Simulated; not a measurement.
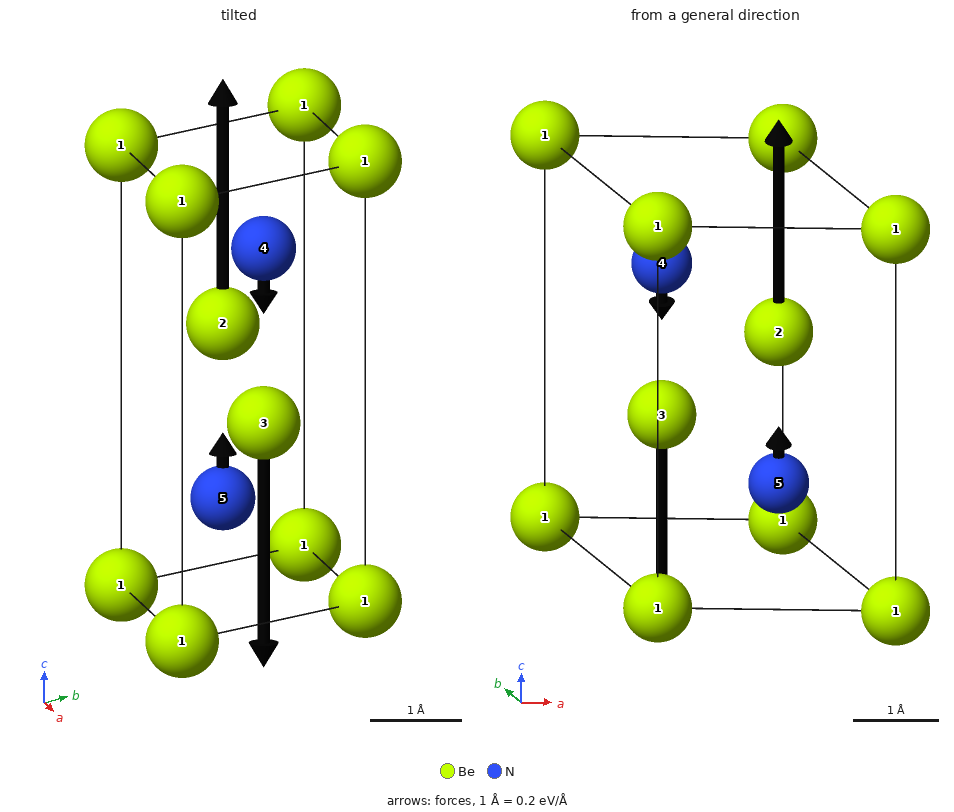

An orthographic spheres-only view of the structure, slightly off an axis and from a general direction. Lines trace the edges of the simulation cell. The arrows are the computed forces on the atoms.

System: Be$_{3}$N$_{2}$. Method used: DFT PBEsol, scalar-relativistic, plane waves, PAW. It ran with plane-wave cutoff 420 eV, a 9×9×6 k-point grid, Gaussian smearing of 0.05 eV, no spin polarisation.

Question: Is the structure at a minimum of the energy?

Answer: No. The atoms still feel forces of up to about 0.48 eV/Å, far above a usual threshold of 0.01 to 0.03 eV/Å.

Question: On which atom is the force largest?

Answer: Be2 and Be3, about 0.48 eV/Å.

The structure was taken from a structure listed in the Materials Project. The cell was then strained or its atoms displaced on purpose. It was the input of a calculation with the program.

Cost: the PBEsol single point behind this (5 atoms in its input) needed 0.97 s of wall time on one thread (processor not recorded). The program was a development build.
